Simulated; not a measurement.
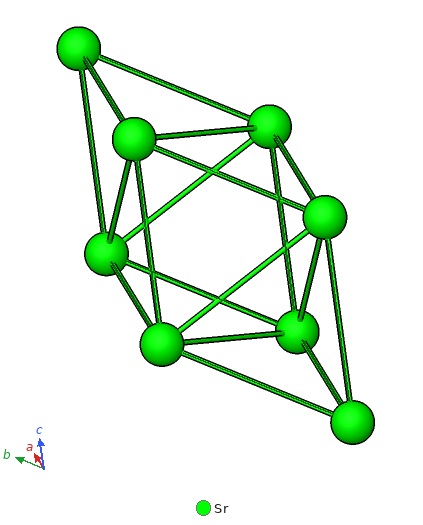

The figure gives a ball-and-stick picture of the atoms, viewed from a general direction. One simulation cell is framed, with atoms on its boundary repeated.

Input used:
```yaml
crystal:
  lattice:
    - [0.0, 3.078432271, 3.078432271]
    - [3.078432271, 0.0, 3.078432271]
    - [3.078432271, 3.078432271, 0.0]
  atoms:
    - { symbol: Sr, position: [0.0, 0.0, 0.0] }
basis:
  ecutwfc: 500
kpoints:
  mp_grid: { grid: [10, 10, 10] }
hamiltonian:
  xc: r2scan
scf:
  occupations: { method: gaussian, width: 0.05 }
output:
  forces: true
  stress: true
  eigenvalues: true
```
Run as:
```sh
dft run input.yaml --threads 1 --pin off --max-ram 1331MiB --backend cpu --events-out ev --progress --plain --runs-dir out
```

The numbers come from DFT r2SCAN, scalar-relativistic, plane waves, PAW, using a kinetic-energy cutoff of 500 eV, Brillouin-zone sampling on a 10×10×10 mesh, Gaussian smearing of 0.05 eV, no spin polarisation.

Question: Is it conducting or gapped at this level?

Answer: No gap: in this calculation bands cross the Fermi level.

Question: State the hydrostatic pressure.

Answer: The computed pressure is -0.3 GPa (stretched: it would shrink).

The structure was taken from a structure as deposited in the Crystallography Open Database. The cell was then strained or its atoms displaced on purpose. A calculation with the program used it as input.

Timing: the r2SCAN single point behind this took 9 s on one thread (processor not recorded). The program was a development build.
